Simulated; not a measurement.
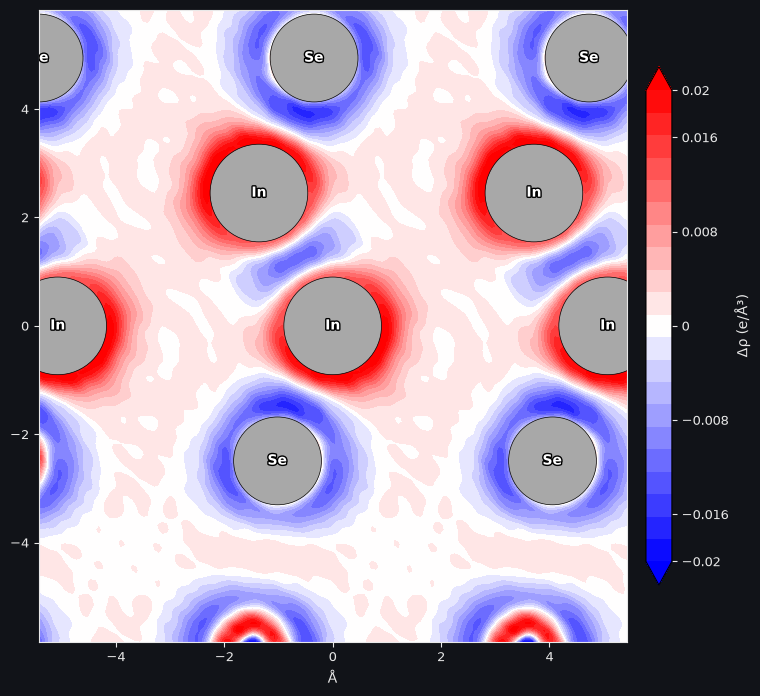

InSe. Difference of the valence pseudo-densities of two functionals at the same geometry, on the (11̄0) plane of the calculation cell: LDA less r2SCAN.

Space group C2/m; a cell that goes back to a database of computed crystals (as listed there, or changed since), not necessarily the ambient phase.

Both computed with an electronic-structure code (plane waves, PAW), on the same k-point mesh. Grey discs cover the atomic cores.

```yaml
crystal:
  lattice:
    - [5.82639, -2.05465, 0.00000]
    - [5.82639, 2.05465, 0.00000]
    - [-1.72323, 0.00000, 4.77135]
  atoms:
    - { symbol: In, position: [0.88820, 0.88820, 0.04684] }
    - { symbol: In, position: [0.11180, 0.11180, 0.95316] }
    - { symbol: Se, position: [0.66093, 0.66093, 0.66896] }
    - { symbol: Se, position: [0.33907, 0.33907, 0.33104] }
```

Question: Where does the change of functional move the electrons?

Answer: Against r2SCAN, LDA gives more density around In (+0.015 e/Å³ on average at 1.1 Å from the nucleus), less density around Se (−0.012 e/Å³ on average at 1.0 Å from the nucleus) and a change of −0.006 e/Å³ at the midpoint of In–Se and −0.012 e/Å³ at the midpoint of In–In.

Wall times with 4 atoms in the input: LDA band structure, 26 s; r2SCAN band structure, 41 s. They ran on one thread of Intel Xeon at 2.3 GHz. Launch command: `dft run input.yaml --threads 1 --pin off --max-ram 3584MiB --backend cpu --events-out ev --progress --plain --runs-dir out`. This isn't a like-for-like benchmark. The hosts were shared, and the program was a development build.
